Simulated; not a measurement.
## Electronic structure of SnSe in real space

Input file:

```
crystal:
  lattice:
    - [-4.2853274191, 0.0, 0.0]
    - [0.0, -4.2853274191, 0.0]
    - [0.0, 0.0, 11.74069213]
  atoms:
    - { symbol: Sn, position: [0.5, 0.0, 0.348450969] }
    - { symbol: Sn, position: [0.0, 0.5, 0.5876686403] }
    - { symbol: Se, position: [0.5, 0.0, 0.5766866467] }
    - { symbol: Se, position: [0.0, 0.5, 0.3594329626] }
basis:
  ecutwfc: 500
kpoints:
  mp_grid: { grid: [6, 6, 3] }
hamiltonian:
  xc: r2scan
scf:
  occupations: { method: gaussian, width: 0.05 }
output:
  forces: true
  stress: true
  eigenvalues: true
  write_density: true
  write_potential: true
  elf: true
  volumetric_format: npy
```

Launched as:

```sh
dft run input.yaml --threads 2 --pin off --max-ram 5120MiB --backend cpu --events-out ev --progress --plain --runs-dir out
```

Below, planes, directions and counts refer to the conventional cell (a = 4.29 Å, b = 4.29 Å, c = 11.74 Å, α = 90.00°, β = 90.00°, γ = 90.00°).

Space group P4/nmm; a cell that goes back to a database of computed crystals (as listed there, or changed since), not necessarily the ambient phase.

These are results of DFT r2SCAN, scalar-relativistic, plane waves, PAW, not measurements.

Core electrons are frozen (PAW), and the valence fields are smoothed inside the atomic spheres.

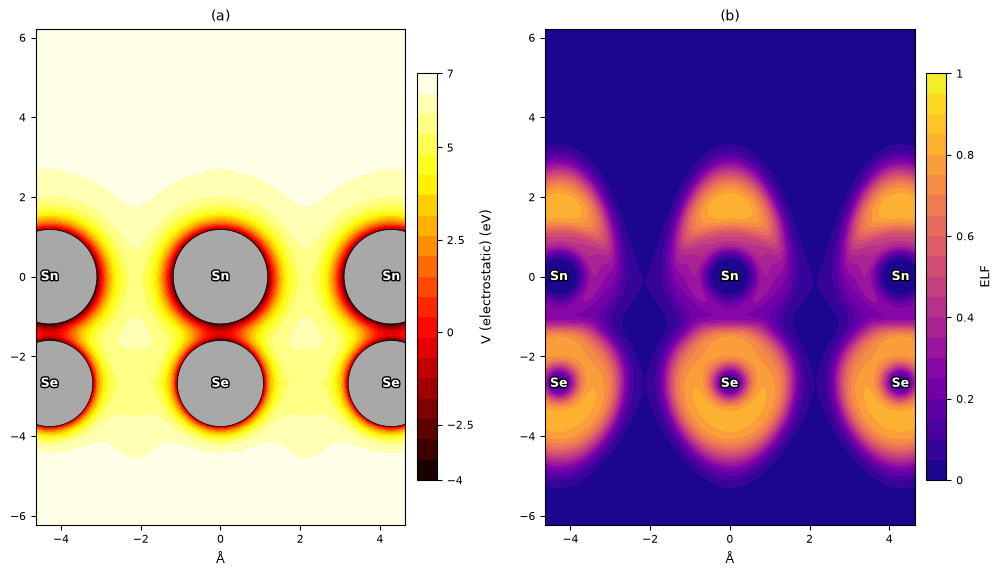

Figure 1. (a) electrostatic potential energy of an electron; (b) electron localisation function on the (100) plane of the conventional cell. Grey discs cover the atomic cores in the potential map.

**Describe what can be read from this map.**

Atoms in the plane: Sn and Se. Sn–Se (2.68 Å): the ELF is about 0.60 at the midpoint. Outside the cores the potential energy rises away from the atoms and is highest about 2.2 Å from the nearest atoms; its zero is arbitrary.

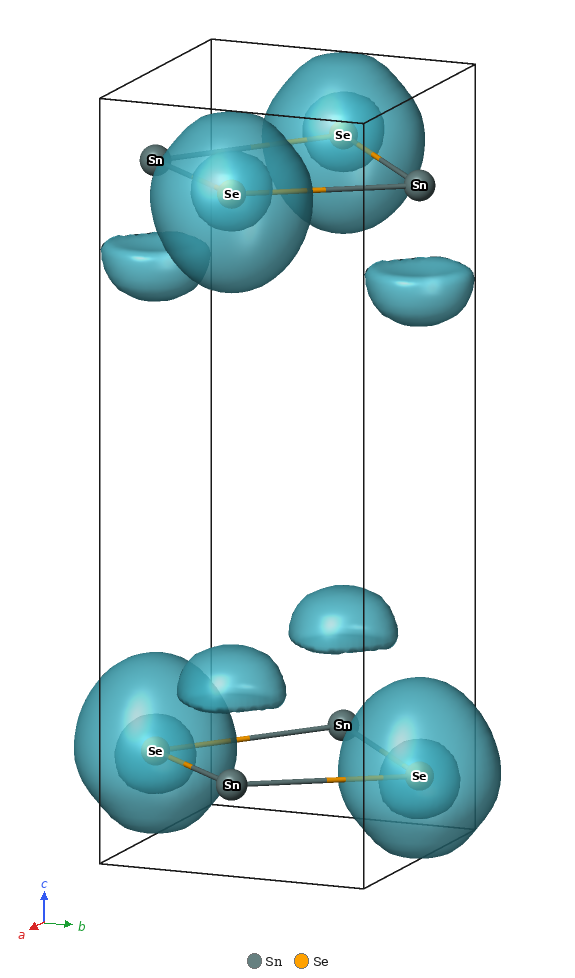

Figure 2. Isosurface of the ELF at 0.7 (cyan), seen slightly off an axis. Only the valence region is drawn (cores and ρ < 0.01 e/Å³ removed). Sticks mark near contacts.

**What do the ELF domains correspond to?**

The ELF exceeds this value in two lobes on Sn, pointing away from the bonds (lone pairs) and two regions wrapped around Se (the valence shell of each), counted in one cell of 4 atoms. Regions shared between cells count once. Profiles from the grid: Sn–Se (3.03 Å): the ELF is about 0.40 at the midpoint and 0.30 at its lowest between the atoms.

**Metal or insulator at this level of theory?**

It is gapped, with a Kohn–Sham gap of 1.8 eV at the computed k-points (the band edges may lie off the mesh, which would make the gap smaller).

Time and hardware: the r2SCAN single point behind this (4 atoms in its input) took 8.3 s on 2 threads of Intel Xeon Platinum 8488C (Sapphire Rapids), with a peak memory of 0.94 GiB. The host was shared with other jobs. The program was a development build.
